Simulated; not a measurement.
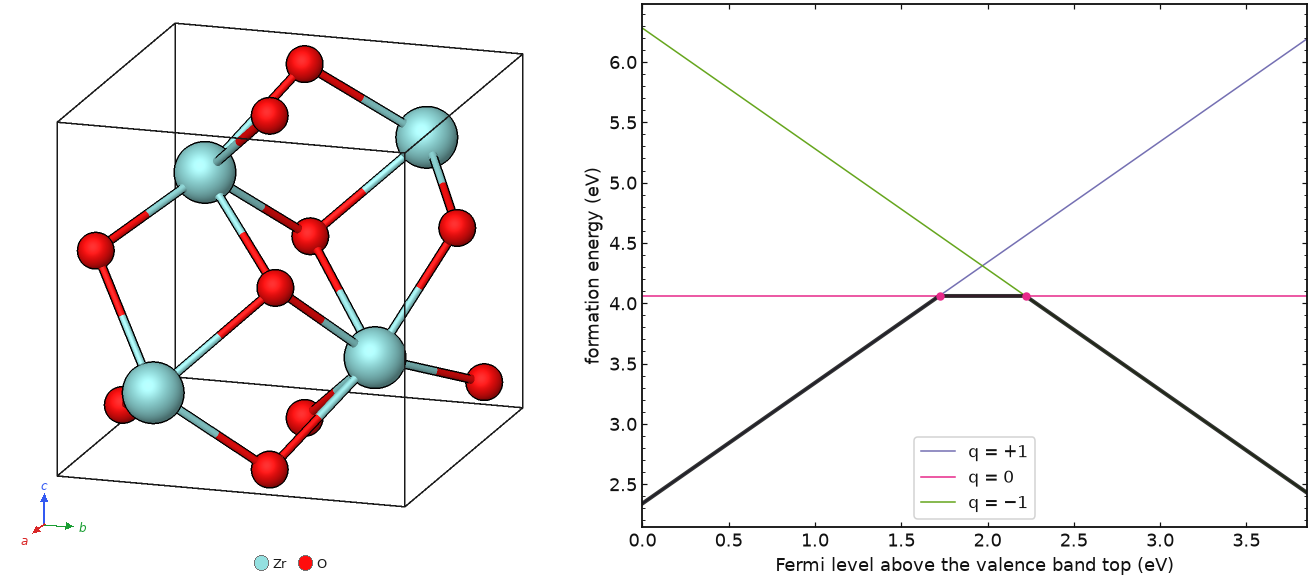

**Figure.** Formation energy of each charge state against the Fermi level for substitution (removed Zr, added V) in ZrO₂. The thick line follows the lowest charge state; the axis spans the host's computed gap. The cell is drawn beside the plot.

The stable charge changes at 1.72 eV (+1/0) and 2.22 eV (0/−1) above the valence band top. The lowest state is +1 at the valence band top, 0 at mid-gap and −1 at the conduction band bottom, 3.85 eV higher. With the Fermi level at mid-gap the formation energy is 4.1 eV against the elements' standard states.

How it was computed, with an electronic-structure code: charge states of a point defect in a periodic supercell, each relaxed, energies over the elements' standard states with the Fermi level at the host's valence band top, point-charge and potential alignment terms added, no band filling term, levels over that top; plane waves with PAW datasets; energies extrapolated to zero smearing. Level: PBE, allowed.

host atoms in supercell 48; wave cutoff 420 eV; k mesh 2×2×2; occupations Gaussian; smearing width 0.01 eV; k shift (0.5, 0.5, 0.5) (mesh steps); start displacement 0 Å; defect kind substitution; removed element Zr; added element V; defect place (0.0306, 0.7342, 0.7499) (fraction of the host cell vector); host gap 3.851 eV; static dielectric xx yy zz (24.12, 32.31, 30.51).

Cell as given: a = 5.324 Å, b = 5.098 Å, c = 5.128 Å, α = 90.00°, β = 90.00°, γ = 90.00°; 12 atoms.

Keep in mind: a crossing between the sampled k points may be missed; another magnetic order may lie lower; charged cell in a neutralising background; coarse k mesh; potential alignment in doubt; small supercell; starting moments lost; symmetry that the supercell leaves at the site kept.

Wall time of the runs with 48 atoms in the input, where recorded: PBE single point, 19 s on 4 threads of Arm Neoverse V2; PBE relaxation, 2.7 min on 4 threads of AMD EPYC 9R45 (Zen 5). Launch command: `dft run input.yaml --threads 4 --pin off --max-ram 10240MiB --backend cpu --events-out ev --progress --plain --runs-dir out`. Each time covers all that its run computed. The machines were shared, so the times are rough. The program was a development build.
